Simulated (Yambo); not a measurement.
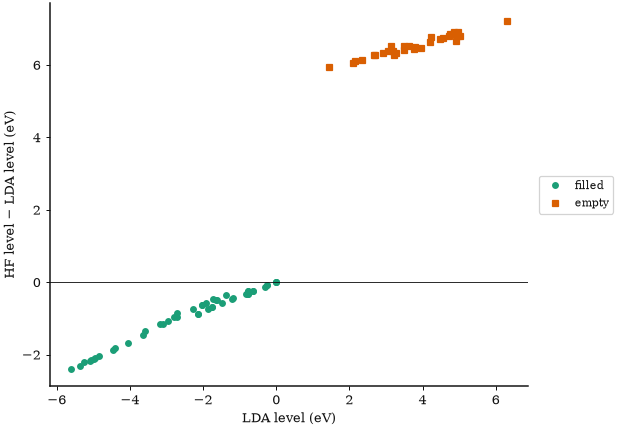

Change of each level from LDA to HF against its LDA energy, both sets counted from their own valence top.

System: zincblende AlP, space group F-43m (No. 216), 2 atoms in the primitive cell; cubic a = 5.451 Å. Starting point: LDA, PseudoDojo 0.4.1 SR LDA standard, no spin polarisation, no spin-orbit coupling, 6×6×6 k mesh, 653 eV cutoff, fixed occupations (Yambo 5.3.0). Many-body step: HF with cutoff of exchange and Vxc 48 Ry.

What does HF do to the gap?

Answer. Over the k points that were corrected, the smallest gap goes from 1.44 eV in LDA (Γ to X) to 7.38 eV in HF (Γ to X), a change of +5.94 eV (+411 %).

Is the correction a rigid shift of the empty levels?

Answer. Counted from the valence top, the lowest empty level moves by +6.52 eV at Γ, +6.27 eV at L and +5.94 eV at X; over the 16 points that were corrected the shifts run from +5.94 to +6.77 eV: a spread of 0.83 eV on a mean of 6.36 eV, so one scissor shift doesn't describe this level. Only two empty levels a point were corrected, so a higher one could drop under them. The top filled level also moves against the valence top, by −0.86 eV at X.

Is the valence band stretched or squeezed?

Answer. Down to 5.6 eV under the top, the filled levels drop by about 0.43 eV more for each eV of depth, so the valence band is stretched by about 43 %.

```
k point  LDA direct gap (eV)  HF direct gap (eV)
      Γ                 3.13                9.65
      L                 3.45               10.05
      X                 3.57               10.37
```

Hartree-Fock has no screening and overstates gaps by far. The k mesh is thin for exact exchange.

Run time: the Yambo run behind this (2 atoms in its input) took 22 s of wall time on one thread of AMD EPYC 7R43 (Zen 3). The host was shared with other jobs. The ground-state run before it isn't counted.
